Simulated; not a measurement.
**What a change does: single-point calculation on ZrO2**

System: ZrO2 (Fm-3m, 3 atoms in the cell).
Method of run A: DFT PBE, scalar-relativistic, plane waves, PAW, no spin polarisation.

The structure derives from an entry of the Crystallography Open Database. Text and figures count atoms from 1; the logs count them from 0 in places.

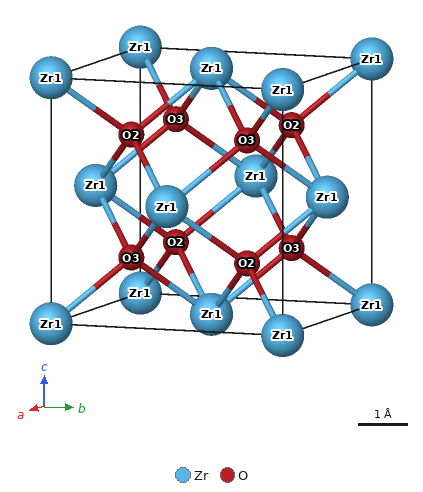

Figure 1. The input geometry (ball-and-stick view of the cell 4 times as large as that of the calculation, set on its symmetry axes, seen slightly off an axis; atoms are numbered from 1 in the order of the input).

### Input file, run A
```yaml
crystal:
  lattice:
    - [0.0, 2.535, 2.535]
    - [2.535, 0.0, 2.535]
    - [2.535, 2.535, 0.0]
  atoms:
    - { symbol: Zr, position: [0.0, 0.0, 0.0] }
    - { symbol: O, position: [0.25, 0.25, 0.25] }
    - { symbol: O, position: [0.75, 0.75, 0.75] }
basis:
  ecutwfc: 420
  ecutrho_ratio: 4
kpoints:
  mp_grid: { grid: [8, 8, 8] }
hamiltonian:
  xc: pbe
scf:
  occupations: { method: gaussian, width: 0.05 }
output:
  forces: true
  stress: true
  eigenvalues: true
```

Launched with:
```bash
dft run input.yaml --threads 1 --pin off --max-ram 2560MiB --backend cpu --events-out ev --progress --plain --runs-dir out
```

Hardware: 1 thread of Arm Neoverse N1, 16 GiB of memory available, shared host.

### Output, shortened to warnings, some set-up lines, iterations and results (run A)
```
Basis set: ecut = 420 eV, 609 PW (Γ), exchange–correlation on 48×48×48 points (8 copies of the dense FFT grid, shifted against one another)
Symmetry: 48 space group operations
k-points: 29 of 512
Initial density: superposition of atomic densities (neutral atoms: chi_scale 0, normalization atom), corrected by the library's trained network
[...]
SCF iter   1: F=—  HF=-5323.801815 eV  |F-HF|=—  |Δ(HF+E_count)|=         —  Δρ=2.25e-3  dr2=1.09e-3  ethr=1.77e-3  ⟨swp⟩=5.5  Hψ=2129  notcnv=0
SCF iter   2: F=—  HF=-5323.801805 eV  |F-HF|=—  |Δ(HF+E_count)|=   1.05e-5  Δρ=1.55e-3  dr2=5.97e-4  ethr=4.53e-6  ⟨swp⟩=2.0  Hψ=1067  notcnv=0
SCF iter   3: F=—  HF=-5323.801693 eV  |F-HF|=—  |Δ(HF+E_count)|=   1.12e-4  Δρ=5.99e-4  dr2=1.75e-5  ethr=2.49e-6  ⟨swp⟩=2.0  Hψ=641  notcnv=0
SCF iter   4: F=—  HF=-5323.801645 eV  |F-HF|=—  |Δ(HF+E_count)|=   4.80e-5  Δρ=1.69e-4  dr2=1.62e-6  ethr=7.28e-8  ⟨swp⟩=2.0  Hψ=785  notcnv=0
SCF iter   5: F=-5323.801652 eV  HF=-5323.801652 eV  |F-HF|=2.42e-8  |Δ(HF+E_count)|=   7.49e-6  Δρ=1.46e-5  dr2=2.29e-8  ethr=6.76e-9  ⟨swp⟩=2.0  Hψ=810  notcnv=0
SCF iter   6: F=-5323.801652 eV  HF=-5323.801652 eV  |F-HF|=1.36e-10  |Δ(HF+E_count)|=   3.05e-8  Δρ=2.06e-6  dr2=8.48e-10  ethr=9.54e-11  ⟨swp⟩=2.0  Hψ=1648  notcnv=0
SCF 1 converged in 6 iterations: F = -5323.801652 eV  dr2 = 8.48e-10
SCF converged after 6 iterations
Free energy (F): -5323.801652 eV
Harris-Foulkes:  -5323.801652 eV  (|F-HF|=1.36e-10)
Internal energy: -5323.801652 eV  (E = F + TS)
E sigma→0 (E₀):  -5323.801652 eV
Fermi energy:    14.042067 eV
--- Per-component energies (eV) ---
  E_band       = -56.252150
  E_kinetic    = 689.111636
  E_local      = -1130.942587  (includes V_loc(G=0)·N_el)
  E_nonlocal   = 171.186917
  E_hartree    = 373.963923
  E_xc         = -312.418203
  E_vxc        = -383.464166  (∫ρ·V_xc dr)
  E_paw        = -3268.957102  (= ΣΔE_a)
  E_vpaw       = -150.076210  (= ΣTr[D̂ρ^β])
  E_aug_tail   = 0.005057  (compensation charges beyond the density's cutoff)
  E_ewald      = -1845.751294
  E_smearing   = -0.000000  (= −TS)
  E_closure    = 0.000000  (closes the sum)
  Σ components = -5323.801652   (vs F -5323.801652, Δ=0.00e0)
--- Forces (eV/Å), atoms counted from 1 ---
  atom   1  Zr    -0.00000000     0.00000000    -0.00000000
  atom   2  O      0.00000000     0.00000000     0.00000000
  atom   3  O     -0.00000000     0.00000000    -0.00000000
  max |Σ_I F_I| component: 2.89e-18 eV/Å
--- Stress (GPa, compression-positive) ---
        6.758822       0.000000       0.000000
        0.000000       6.758822       0.000000
        0.000000       0.000000       6.758822
  P = ⅓ Tr σ = 6.7588 GPa (67.588 kbar)
```

For run B the input was changed thus:
```diff
-    - [0.0, 2.535, 2.535]
-    - [2.535, 0.0, 2.535]
-    - [2.535, 2.535, 0.0]
+    - [0.0, 2.3745124532, 2.3745124532]
+    - [2.3745124532, 0.0, 2.3745124532]
+    - [2.3745124532, 2.3745124532, 0.0]
```

Predict how the results change.

With the same functional and potentials, run B lies 477.1 meV per atom higher. The gap on the mesh goes from 3.39 to 3.89 eV. The pressure goes from 6.76 to 84.04 GPa. The volume per atom goes from 10.86 to 8.93 Å³. The number of SCF iterations is the same. The plane waves at Γ go from 609 to 531.

### Output, shortened to warnings, some set-up lines, iterations and results (run B)
```
Basis set: ecut = 420 eV, 531 PW (Γ), exchange–correlation on 48×48×48 points (8 copies of the dense FFT grid, shifted against one another)
Symmetry: 48 space group operations
k-points: 29 of 512
Initial density: superposition of atomic densities (neutral atoms: chi_scale 0, normalization atom), corrected by the library's trained network
[...]
SCF iter   1: F=—  HF=-5322.370085 eV  |F-HF|=—  |Δ(HF+E_count)|=         —  Δρ=3.12e-3  dr2=8.27e-4  ethr=1.77e-3  ⟨swp⟩=5.6  Hψ=2318  notcnv=0
SCF iter   2: F=—  HF=-5322.370058 eV  |F-HF|=—  |Δ(HF+E_count)|=   2.66e-5  Δρ=1.38e-3  dr2=1.42e-4  ethr=3.44e-6  ⟨swp⟩=2.2  Hψ=923  notcnv=0
SCF iter   3: F=—  HF=-5322.370294 eV  |F-HF|=—  |Δ(HF+E_count)|=   2.36e-4  Δρ=2.66e-4  dr2=7.85e-6  ethr=5.91e-7  ⟨swp⟩=2.9  Hψ=884  notcnv=0
SCF iter   4: F=—  HF=-5322.370398 eV  |F-HF|=—  |Δ(HF+E_count)|=   1.04e-4  Δρ=1.34e-4  dr2=3.24e-6  ethr=3.27e-8  ⟨swp⟩=2.0  Hψ=808  notcnv=0
SCF iter   5: F=-5322.370398 eV  HF=-5322.370398 eV  |F-HF|=1.32e-7  |Δ(HF+E_count)|=   5.39e-7  Δρ=3.06e-5  dr2=6.35e-8  ethr=1.35e-8  ⟨swp⟩=2.0  Hψ=650  notcnv=0
SCF iter   6: F=-5322.370398 eV  HF=-5322.370398 eV  |F-HF|=7.05e-10  |Δ(HF+E_count)|=   1.52e-7  Δρ=3.81e-6  dr2=1.85e-9  ethr=2.65e-10  ⟨swp⟩=3.0  Hψ=1751  notcnv=0
SCF 1 converged in 6 iterations: F = -5322.370398 eV  dr2 = 1.85e-9
SCF converged after 6 iterations
Free energy (F): -5322.370398 eV
Harris-Foulkes:  -5322.370398 eV  (|F-HF|=7.05e-10)
Internal energy: -5322.370398 eV  (E = F + TS)
E sigma→0 (E₀):  -5322.370398 eV
Fermi energy:    17.810447 eV
--- Per-component energies (eV) ---
  E_band       = 26.368309
  E_kinetic    = 710.702575
  E_local      = -978.562456  (includes V_loc(G=0)·N_el)
  E_nonlocal   = 172.185726
  E_hartree    = 332.501843
  E_xc         = -317.653633
  E_vxc        = -390.585779  (∫ρ·V_xc dr)
  E_paw        = -3271.048454  (= ΣΔE_a)
  E_vpaw       = -152.379309  (= ΣTr[D̂ρ^β])
  E_aug_tail   = 0.005155  (compensation charges beyond the density's cutoff)
  E_ewald      = -1970.501154
  E_smearing   = -0.000000  (= −TS)
  E_closure    = 0.000000  (closes the sum)
  Σ components = -5322.370398   (vs F -5322.370398, Δ=0.00e0)
--- Forces (eV/Å), atoms counted from 1 ---
  atom   1  Zr    -0.00000000     0.00000000     0.00000000
  atom   2  O      0.00000000    -0.00000000    -0.00000000
  atom   3  O     -0.00000000    -0.00000000     0.00000000
  max |Σ_I F_I| component: 4.63e-18 eV/Å
--- Stress (GPa, compression-positive) ---
       84.036970       0.000000       0.000000
        0.000000      84.036970      -0.000000
       -0.000000       0.000000      84.036970
  P = ⅓ Tr σ = 84.0370 GPa (840.370 kbar)
```

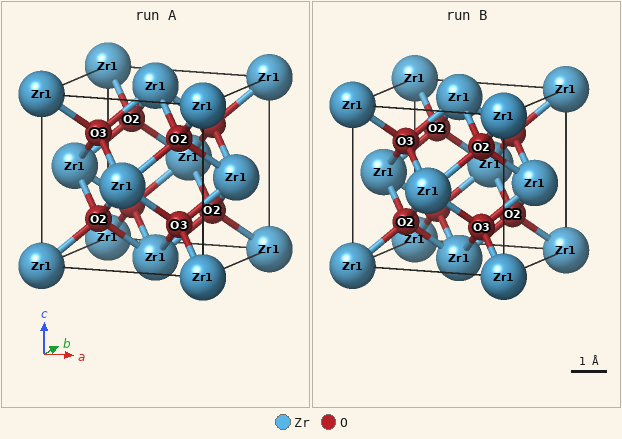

Figure 2. The two input geometries at one scale (ball-and-stick view of the cell 4 times as large as that of the calculation, set on its symmetry axes, seen slightly off an axis). The atoms keep their places relative to the cell (all moves are under 0.005 Å). Cell: a = b = c 5.070 → 4.749 Å (−6.3 %). Volume −17.8 %. Among the contacts that change: Zr1–O2 2.195 → 2.056 Å.

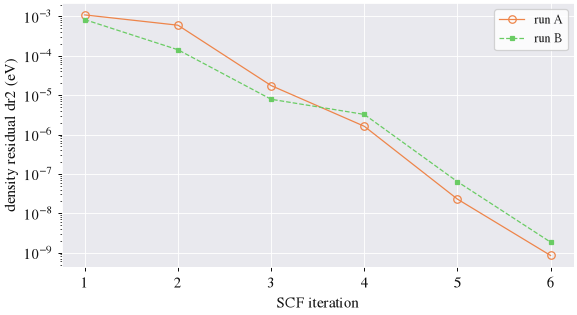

Figure 3. Convergence of the two runs: density residual dr2 against the SCF iteration. Run A takes 6 iterations in all, and run B takes 6.

### The two runs side by side

| quantity | run A | run B |
| --- | --- | --- |
| outcome | converged | converged |
| free energy per atom (eV) | −1774.6006 | −1774.1235 |
| gap on the mesh (eV) | 3.39 | 3.89 |
| pressure (GPa) | 6.76 | 84.04 |
| volume per atom (Å³) | 10.86 | 8.93 |
| largest force (eV/Å) | 0.000 | 0.000 |
| SCF iterations | 6 | 6 |
| irreducible k-points | 29 | 29 |
| plane waves at Γ | 609 | 531 |
| wall time (shared host) | 1.6 s | 1.5 s |

For run A: The cell is under a pressure of 6.8 GPa at this level, so it is not at its volume of zero pressure. For run B: The cell is under a pressure of 84 GPa at this level, so it is not at its volume of zero pressure.
